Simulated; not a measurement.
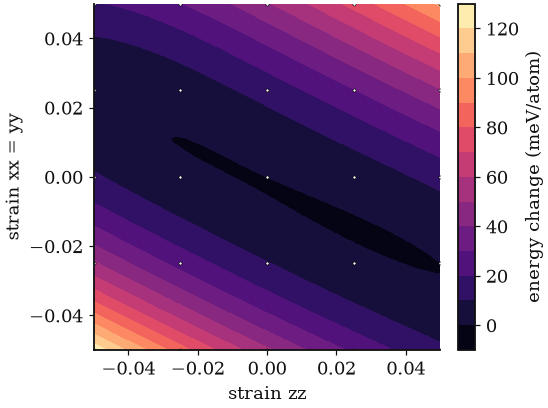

The plot gives the computed map of the energy change over strain zz and strain xx = yy.

How it was computed, with an electronic-structure code: biaxial strain in the xy plane and strain along z of a crystal, fractional coordinates fixed, by plane-wave density functional theory with PAW datasets, free energies less that of the undisturbed cell, pressure positive in compression. Level: r2SCAN, no spin polarisation.

Question: For which of these solids was it computed?
A. LiF, Fm-3m (No. 225), 8.2 Å³/atom
B. TiOs, Pm-3m (No. 221), 14.6 Å³/atom
C. MgPd, Pm-3m (No. 221), 15.8 Å³/atom

Answer: C, MgPd: energy change from 0 meV/atom to 127 meV/atom. The others give: LiF, energy change from −0.50 meV/atom to 49.93 meV/atom; TiOs, energy change from 0 meV/atom to 320 meV/atom.

For LiF, limits of the calculation: reference crystal is not relaxed.

For MgPd, limits of the calculation: reference crystal is not relaxed.

For TiOs, limits of the calculation: reference crystal is not relaxed.

Run times: 75 of the runs behind this (r2SCAN single point; inputs of 2 atoms) took 1.1 to 39 s of wall time each (median 13 s), on one thread of various AMD EPYC and Arm Neoverse processors. The hosts were shared, so the times are rough. The program was a development build.
